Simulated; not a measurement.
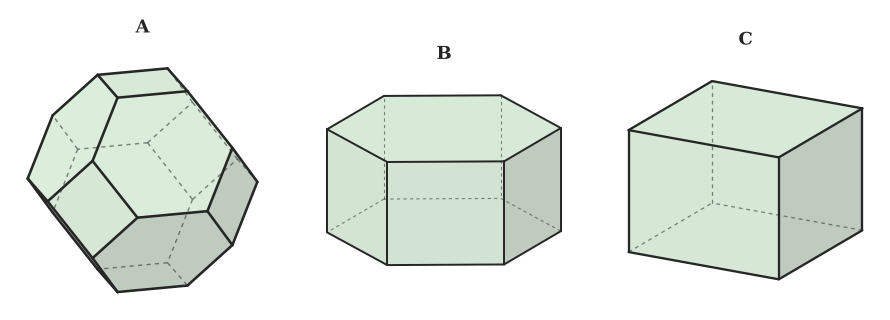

First Brillouin zones computed for the structures below (computed or model cells, partly hypothetical), each scaled to its frame and seen from the same direction (third Cartesian axis up).

> Match each zone to its crystal.
1. Zr, P6₃/mmc, No. 194, a = 3.18 Å, b = 3.18 Å, c = 5.12 Å, α = 90.00°, β = 90.00°, γ = 120.00°
2. TiB, F-43m (No. 216), a = 4.91 Å, b = 4.91 Å, c = 4.91 Å, α = 90.00°, β = 90.00°, γ = 90.00°
3. VIr, P4/mmm (No. 123), a = 2.75 Å, b = 2.75 Å, c = 3.67 Å, α = 90.00°, β = 90.00°, γ = 90.00°

A is 2 (face-centred cubic, a truncated octahedron); B is 1 (primitive hexagonal, a hexagonal prism); C is 3 (primitive tetragonal, a parallelepiped).

Time and hardware: 3 timed runs behind this took 7.1 to 39 s of wall time each, on one thread of various AMD EPYC, Arm Neoverse and Intel Xeon processors. Shared hosts; development build.
